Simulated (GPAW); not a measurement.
# Mn (P6_3/mmc) in GPAW: phonons with PBE

Aim: the phonons of Mn with PBE.

All numbers are computed with GPAW 26.7.0; they aren't measurements. Logs are shortened: lines on timing, memory, paths and dates and some standing lists are left out, and cuts for length are marked. The log counts tension as positive stress, the text compression.

### Step 1. The structure

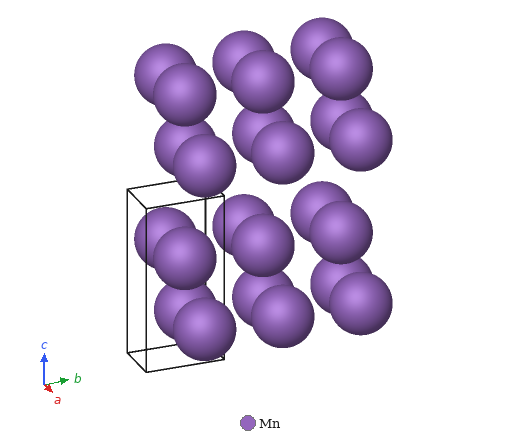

The structure, seen slightly off an axis (manganese purple).

This isn't the form of Mn at room conditions, which is a 58-atom cubic cell.

### Step 2. Phonons, PBE, collinear spin, ferromagnetic start

The input, run.py:

```python
import json
import numpy as np
from ase import Atoms
from ase.constraints import FixSymmetry
from ase.io import read, write
from ase.optimize import BFGS
from phonopy import Phonopy
from phonopy.structure.atoms import PhonopyAtoms
from gpaw import GPAW, PW

atoms = read('POSCAR')
atoms.set_initial_magnetic_moments([4.0, 4.0])

calc = GPAW(mode=PW(510),
            xc='PBE',
            kpts={'size': (9, 9, 5), 'gamma': True},
            occupations={'name': 'fermi-dirac', 'width': 0.05},
            nbands=28,
            convergence={'density': 1e-06, 'eigenstates': 1e-09},
            maxiter=150,
            txt='gpaw.txt')
atoms.calc = calc
atoms.set_constraint(FixSymmetry(atoms))
BFGS(atoms, trajectory='relax.traj', logfile='-').run(fmax=0.005, steps=40)
atoms.set_constraint()
energy = atoms.get_potential_energy()
forces = atoms.get_forces()
stress = atoms.get_stress()
calc.write('gs.gpw')
write('result.traj', atoms)
print('Cell:', atoms.cell.cellpar().round(4))
print(atoms.get_scaled_positions().round(5))

def force_constants(scale):
    unit = PhonopyAtoms(symbols=atoms.get_chemical_symbols(), cell=atoms.cell[:] * scale**(1 / 3),
                        scaled_positions=atoms.get_scaled_positions(),
                        magnetic_moments=atoms.get_initial_magnetic_moments())
    ph = Phonopy(unit, supercell_matrix=np.diag([1, 1, 1]), primitive_matrix=np.eye(3), symprec=1e-4)
    ph.generate_displacements(distance=0.03)
    forces = []
    for i, sc in enumerate(ph.supercells_with_displacements):
        a = Atoms(sc.symbols, cell=sc.cell, scaled_positions=sc.scaled_positions, pbc=True,
                  magmoms=sc.magnetic_moments)
        c = GPAW(mode=PW(510),
                 xc='PBE',
                 kpts={'size': (9, 9, 5), 'gamma': True},
                 occupations={'name': 'fermi-dirac', 'width': 0.05},
                 nbands=28,
                 convergence={'density': 1e-06, 'eigenstates': 1e-09},
                 maxiter=150,
                 txt=f'disp-{scale:.3f}-{i:02d}.txt')
        a.calc = c
        f = a.get_forces()
        forces.append(f - f.mean(axis=0))
        print(f'displacement {i}: drift', f.mean(axis=0).round(5), flush=True)
    ph.forces = forces
    ph.produce_force_constants()
    ph.symmetrize_force_constants()
    return ph

qpoints = [[0.0, 0.0, 0.0]]
results = {}
for scale in [1.0]:
    ph = force_constants(scale)
    ph.run_qpoints(qpoints)
    nu = ph.qpoints.frequencies * 33.35641  # THz to cm^-1
    results[f'{scale:.3f}'] = nu.tolist()
    for qp, f in zip(qpoints, nu):
        print(scale, np.round(qp, 4), f.round(2))
json.dump(results, open('phonons.json', 'w'))
```

The input, POSCAR:

```
Mn
1.0
    2.4836457705      0.0000000000      0.0000000000
   -1.2418228853      2.1509003313      0.0000000000
    0.0000000000      0.0000000000      4.0261950000
Mn
2
Direct
    0.3333333333      0.6666666667      0.2500000000
    0.6666666667      0.3333333333      0.7500000000
```

Potentials or basis: GPAW PAW data sets (gpaw-data 1.2.1), pw.

Started as:

```
OMP_NUM_THREADS=1 python run.py
```

gpaw.txt:

```text
__  _  _
 | _ |_)|_||  |
 |__||  | ||/\| - 26.7.0

Input parameters:
  mode=PW(ecut=510.0),
  convergence={'density': 1e-06, 'eigenstates': 1e-09},
  kpts=MonkhorstPack(size=(9, 9, 5), gamma=True),
  maxiter=150,
  nbands=28,
  occupations=Occupations(name='fermi-dirac', width=0.05),
  xc=XC(name='PBE')

Diagonalizing LCAO Hamiltonian
Converting LCAO to pw mode

          Mn

        Mn

Atoms  # Å, Bohr magnetons
|   | symbol |         x |        y |        z |    initial magnetic moments |
|---|--------|-----------|----------|----------|-----------------------------|
| 0 |     Mn | -0.000000 | 1.433934 | 1.006549 | ( 0.0000,  0.0000,  4.0000) |
| 1 |     Mn |  1.241823 | 0.716967 | 3.019646 | ( 0.0000,  0.0000,  4.0000) |

Unit cell  # Å
| periodic |         x |        y |        z |  lengths |     angles |
|----------|-----------|----------|----------|----------|------------|
|      yes |  2.483646 | 0.000000 | 0.000000 | 2.483646 |  90.000000 |
|      yes | -1.241823 | 2.150900 | 0.000000 | 2.483646 |  90.000000 |
|      yes |  0.000000 | 0.000000 | 4.026195 | 4.026195 | 120.000000 |

Number of symmetries: 12
Symmetry operations  # r_c * U_cc + t_c -> r_c
|    | kind |            matrix            |
|----|------|------------------------------|
|  0 |  σ   |  1, 1, 0,  0,-1, 0,  0, 0, 1 |
|  1 |  S6  |  1, 1, 0, -1, 0, 0,  0, 0,-1 |
|  2 |  E   |  1, 0, 0,  0, 1, 0,  0, 0, 1 |
|  3 |  C2  |  1, 0, 0, -1,-1, 0,  0, 0,-1 |
|  4 |  C2  |  0, 1, 0,  1, 0, 0,  0, 0,-1 |
|  5 |  C3  |  0, 1, 0, -1,-1, 0,  0, 0, 1 |
|  6 |  S6  |  0,-1, 0,  1, 1, 0,  0, 0,-1 |
|  7 |  σ   |  0,-1, 0, -1, 0, 0,  0, 0, 1 |
|  8 |  σ   | -1, 0, 0,  1, 1, 0,  0, 0, 1 |
|  9 |  i   | -1, 0, 0,  0,-1, 0,  0, 0,-1 |
| 10 |  C3  | -1,-1, 0,  1, 0, 0,  0, 0, 1 |
| 11 |  C2  | -1,-1, 0,  0, 1, 0,  0, 0,-1 |

BZ-sampling:
  Number of BZ points: 405
  Number of IBZ points: 50

  Monkhorst-Pack size: [9, 9, 5]
  Monkhorst-Pack shift: [0, 0, 0]

K-points  # in reciprocal-cell coordinates
|     |                                coordinates |     weight |
|-----|--------------------------------------------|------------|
|   0 | (  0.00000000,   0.00000000,   0.00000000) | 0.00246914 |
|   1 | (  0.00000000,   0.00000000,   0.20000000) | 0.00493827 |
|   2 | (  0.00000000,   0.00000000,   0.40000000) | 0.00493827 |
|   3 | (  0.11111111,   0.00000000,  -0.40000000) | 0.01481481 |
|   4 | (  0.11111111,   0.00000000,  -0.20000000) | 0.01481481 |
|   5 | (  0.11111111,   0.00000000,   0.00000000) | 0.01481481 |
|   6 | (  0.11111111,   0.00000000,   0.20000000) | 0.01481481 |
|   7 | (  0.11111111,   0.00000000,   0.40000000) | 0.01481481 |
|   8 | (  0.22222222,  -0.11111111,   0.00000000) | 0.01481481 |
|   9 | (  0.22222222,  -0.11111111,   0.20000000) | 0.02962963 |
| ... |                                            |            |
|  49 | (  0.44444444,   0.44444444,   0.40000000) | 0.02962963 |

Plane wave coefficients: 574
Cutoff: 510.0 eV

Spin-components: 2 (collinear spins)
Bands:           28
Projectors:      12
Spin-degeneracy: 1
Datatype:        complex128

Parallelization:
  kpt:    1
  domain: 1
  band:   1

Density:
  Valence electrons: 30.0
  Components: 2
  Grid points: [14 14 21]
  Charge: 0.0  # |e|

Potential:
  Grid points: [14 14 21]

species:
  Mn:
    name:    Manganese
    Z:       25.0
    valence: 15
    core:    10
    charge:  0.0  # [|e|]
    compensation charges:
      type: gauss
      rc: 0.38  # [Å]
      lmax: 2
    cutoffs:
      filter: 2.14  # [Å]
      core: 0.86  # [Å]
    projectors
    | kind |    occ | energy [eV] | rcut [Å] |
    |------|--------|-------------|----------|
    |   3s |  2.000 |     -85.859 |    1.275 |
    |   4s |  2.000 |      -5.106 |    1.275 |
    |   3p |  6.000 |     -54.597 |    1.281 |
    |   4p |  0.000 |      -1.371 |    1.281 |
    |   3d |  5.000 |      -6.771 |    1.138 |
    |    d |        |      20.441 |    1.138 |

    Using partial waves for Mn as LCAO basis

Reference energy: -63028.176146  # eV

eigensolver:
  PPCG
  Converge bands: occupied
  niter=2

density mixing:
  MSR1-Mixer
  Pratt-step length: 0.05
  Maximum mixing coefficient: 0.75
  Old densities: 10
  SVD Regularization: 0.005
  Good broyden scale: 1.0
  Trust region scale: 1.0
  Backstep threshold: 4.0
  History deletion threshold: 6.0
  Fourier metric: weight=20.0, sigma=0.015

occupation numbers:
  Fermi-Dirac:
    width: 0.0500  # eV

poisson solver:
  ecut: 4080.0  # eV

xc functional:
  name: PBE with 2 nearest neighbor stencil

convergence criteria:
- Maximum integral of absolute [dens]ity change: 1e-06 electrons / valence electron
- Maximum integral of absolute [eigenst]ate change: 1e-09 eV^2 / valence electron
- Maximum [total energy] change in last 3 cyles: 0.0005 eV / valence electron
maximum number of iterations: 150

SCF iterations
|iter     | |      energy | eigst |  dens |  magmom |
|---------|-|-------------|-------|-------|---------|
|iter:   1| |  -17.220144 | +0.17 |       |  +8.0156|
|iter:   2| |  -17.238484 | -2.89 | -0.89 |  +7.8663|
|iter:   3| |  -18.225630 | -2.73 | -0.92 |  +5.5377|
|iter:   4| |  -18.964293 | -2.46 | -1.07 |  +2.7151|
|iter:   5| |  -19.237464 | -2.77 | -1.40 |  +0.0863|
|iter:   6| |  -19.342360 | -2.77 | -1.63 |  -0.1094|
|iter:   7| |  -19.346610 | -3.83 | -1.97 |  +0.1067|
|iter:   8| |  -19.348399c| -4.34 | -2.40 |  -0.0328|
|iter:   9| |  -19.348579c| -5.59 | -2.83 |  -0.0090|
|iter:  10| |  -19.348758c| -5.45 | -3.24 |  +0.0065|
|iter:  11| |  -19.348772c| -6.61 | -3.91 |  +0.0014|
|iter:  12| |  -19.348775c| -7.40 | -4.22 |  +0.0009|
|iter:  13| |  -19.348775c| -7.99 | -4.61 |  +0.0006|
|iter:  14| |  -19.348776c| -8.53 | -4.90 |  +0.0001|
|iter:  15| |  -19.348776c| -9.17c| -5.61 |  +0.0000|
|iter:  16| |  -19.348776c|-10.00c| -6.18c|  +0.0000|

Converged in 16 steps
Energy contributions relative to reference atoms: (reference = -63028.176146)

Energy contributions:
  Kinetic:          -4.179352
  Coulomb:           2.308001
  Zero:              0.462143
  External:          0.000000
  Xc:              -17.928173
  Entropy:          -0.022789
  Spinorbit:         0.000000
  ----------------------------
  Free energy:     -19.360170
  Extrapolated:    -19.348776

dipole moment: (0.000000, 0.000000, 0.000000)  # |e|*Ang

Total magnetic moment: (0.000000, 0.000000, 0.000002)

Local magnetic moments
|        x |        y |        z |
|----------|----------|----------|
| 0.000000 | 0.000000 | 0.000001 |  # Mn   0
| 0.000000 | 0.000000 | 0.000001 |  # Mn   1

Fermi level: 10.593
Eigenvalues  # (at kpt = [0.000, 0.000, 0.000])
| band index |      eig [eV] | occ [0-1] |      eig [eV] | occ [0-1] |
|------------|---------------|-----------|---------------|-----------|
|          0 |       -68.530 |     1.000 |       -68.530 |     1.000 |
|        ... |               |           |               |           |
|          7 |       -36.858 |     1.000 |       -36.858 |     1.000 |
|          8 |         2.433 |     1.000 |         2.433 |     1.000 |
|          9 |         6.193 |     1.000 |         6.193 |     1.000 |
|         10 |         9.629 |     1.000 |         9.629 |     1.000 |
|         11 |         9.664 |     1.000 |         9.664 |     1.000 |
|         12 |         9.664 |     1.000 |         9.664 |     1.000 |
[... 8 lines left out ...]
|         21 |        31.548 |     0.000 |        31.548 |     0.000 |
|         22 |        34.922 |     0.000 |        34.922 |     0.000 |
|        ... |               |           |               |           |
|         27 |        37.663 |     0.000 |        37.663 |     0.000 |

No gap
No difference between direct/indirect transitions

Forces  # eV/Ang
|        x |       y |        z |
|----------|---------|----------|
| -0.00000 | 0.00000 |  0.00012 |  # Mn   0
|  0.00000 | 0.00000 | -0.00012 |  # Mn   1

Stress tensor  # eV/Ang^3
|         x |         y |        z |
|-----------|-----------|----------|
| -0.007402 | -0.000000 | 0.000000 |
| -0.000000 | -0.007402 | 0.000000 |
|  0.000000 |  0.000000 | 0.004233 |

# Writing to gs.gpw (mode='')
```

It took 5.5 min on 1 thread of AMD EPYC 7R43 (Zen 3), shared host; peak memory 0.32 GiB.

What came out:

* Free energy: -19.3602 eV
* Pressure after relaxing: 0.6 GPa
* Band gap on the k mesh: none (metal or under the smearing width)
* Net moment: 0.00 μB per cell
* Highest phonon frequency at Γ: 191 cm⁻¹

Final structure:
```xyz
2
Lattice="2.4836 0.0000 0.0000 -1.2418 2.1509 0.0000 0.0000 0.0000 4.0262" Properties=species:S:1:pos:R:3 pbc="T T T"
Mn    0.0000    1.4339    1.0065
Mn    1.2418    0.7170    3.0196
```

Levels at points of the mesh, in eV from the Fermi level:
Spin up:
| k point | band 13 | band 14 | band 15 | band 16 | band 17 | band 18 |
| --- | --- | --- | --- | --- | --- | --- |
| (0.00, 0.00, 0.00) | -0.93 | -0.45 | -0.45 | 0.08 | 0.08 | 0.67 |
Spin down:
```
           k point  band 11  band 12  band 13  band 14  band 15  band 16  band 17  band 18  band 19  band 20
(0.00, 0.00, 0.00)    -0.96    -0.93    -0.93    -0.45    -0.45     0.08     0.08     0.67     1.67     1.67
```

Phonon frequencies in cm⁻¹ (negative: imaginary):
| q point | frequencies |
| --- | --- |
| (0.000, 0.000, 0.000) | 0 0 0 149 149 191 |

Caveat: the cutoff is short for stress and forces, so pressures can be off by a GPa or more; the starting moments collapsed, and a magnetic state may lie lower.
